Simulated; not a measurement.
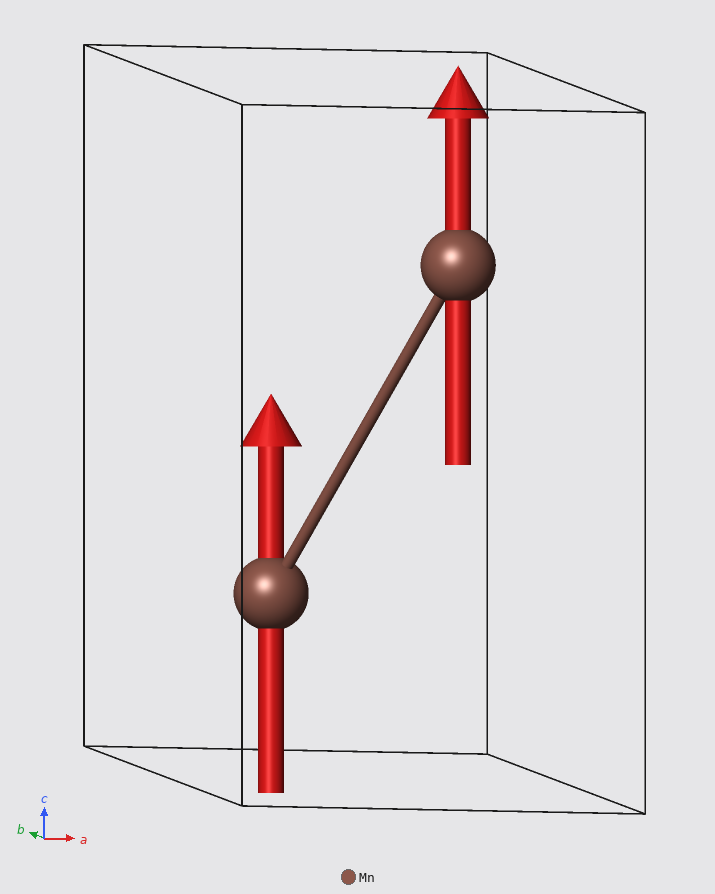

Ball-and-stick representation of a periodic structure, projected slightly off an axis. Atoms at the boundary of the simulation cell (the box) are drawn once for each face, edge or corner they touch. Arrows are the site magnetic moments above 0.25 μB; longer means larger, and red and blue are up and down (without spin-orbit coupling the axis itself is arbitrary).

This is the state reached for Mn. Level of theory and settings: DFT PBE, scalar-relativistic, plane waves, PAW, plane waves up to 420 eV, k-grid 18×18×8, Gaussian smearing of 0.1 eV, collinear spins.

Q: Which kind of magnetic order is this?

A: Ferromagnetic (within this cell). Site moments: 2 Mn +3.9 μB. The net spin moment of the whole cell is 7.8 μB.

Origin of the cell: a structure as deposited in the Crystallography Open Database, with elements exchanged, so it need not be a known form of the compound. The cell was then strained or its atoms displaced on purpose. An electronic-structure calculation with the program was run on it.

At this level of theory the cell isn't at rest (stretched, at -15 GPa), so its distances can differ from those at equilibrium, the more so the softer the solid, and its magnetic state may change on relaxation.

The PBE single point behind this (2 atoms in its input) needed 50 s on one thread (processor not recorded). Command: `dft run input.yaml --threads 1 --pin off --max-ram 1331MiB --backend cpu --events-out ev --progress --plain --runs-dir out`. The program was a development build.
